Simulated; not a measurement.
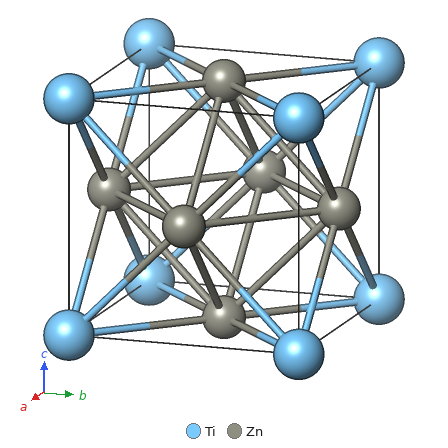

System: TiZn₃, space group Pm-3m (No. 221). The picture shows the conventional cell.

Structure:
```cif
data_structure
_symmetry_space_group_name_H-M 'P 1'
_symmetry_Int_Tables_number 1
_cell_length_a 3.9322
_cell_length_b 3.9322
_cell_length_c 3.9322
_cell_angle_alpha 90.000
_cell_angle_beta 90.000
_cell_angle_gamma 90.000
_cell_volume 60.80
loop_
_atom_site_label
_atom_site_type_symbol
_atom_site_fract_x
_atom_site_fract_y
_atom_site_fract_z
_atom_site_occupancy
Ti1 Ti 0.00000 0.00000 0.00000 1
Zn1 Zn 0.00000 0.50000 0.50000 1
Zn2 Zn 0.50000 0.00000 0.50000 1
Zn3 Zn 0.50000 0.50000 0.00000 1
```

How it was computed, with an electronic-structure code: periodic Kohn-Sham DFT of a crystal at fixed atoms, scaled to the stated factor times the given cell; pressure positive in compression, energy less spherical unpolarised free atoms. Level: LDA.

```csv
setting,value
method,all-electron LAPW
relativity,scalar
k mesh,9×9×9
occupations,Fermi–Dirac
smearing width,0.05 eV
basis error target,1 (meV/atom)
nucleus,Gaussian
```

V(given) is 15.20 Å³/atom.

Predict the energy less free atoms and pressure against V/V(given). The V/V(given) takes the values 0.94, 0.98, 1.00, 1.01, 1.04.

The energy less free atoms rises from −3.5111 eV/atom at V/V(given) 0.94 to −3.4269 eV/atom at 1.04. The pressure falls from −4.215 GPa at V/V(given) 0.94 to −12.650 GPa at 1.04.

```json
{"V/V(given)": "0.94", "energy less free atoms (eV/atom)": "-3.5111", "pressure (GPa)": "-4.215"}
{"V/V(given)": "0.98", "energy less free atoms (eV/atom)": "-3.4872", "pressure (GPa)": "-8.239"}
{"V/V(given)": "1.00", "energy less free atoms (eV/atom)": "-3.4699", "pressure (GPa)": "-9.901"}
{"V/V(given)": "1.01", "energy less free atoms (eV/atom)": "-3.4602", "pressure (GPa)": "-10.656"}
{"V/V(given)": "1.04", "energy less free atoms (eV/atom)": "-3.4269", "pressure (GPa)": "-12.650"}
```

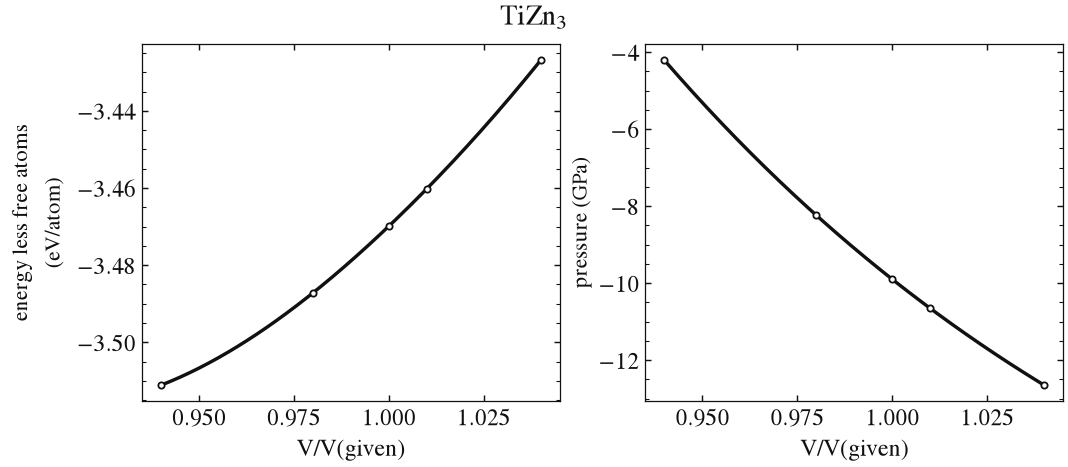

Keep in mind: the volumes run don't bracket the minimum of the energy, so any equilibrium value is extrapolated.

Run times: 5 timed runs behind this (inputs of 4 atoms) took 42 to 62 s of wall time each (median 42 s), on one thread of Arm Neoverse V1. Launch command: `dft run input.yaml --threads 1 --pin off --max-ram 4096MiB --backend cpu --events-out ev --progress --plain --runs-dir out`. The hosts were shared, and the program was a development build.
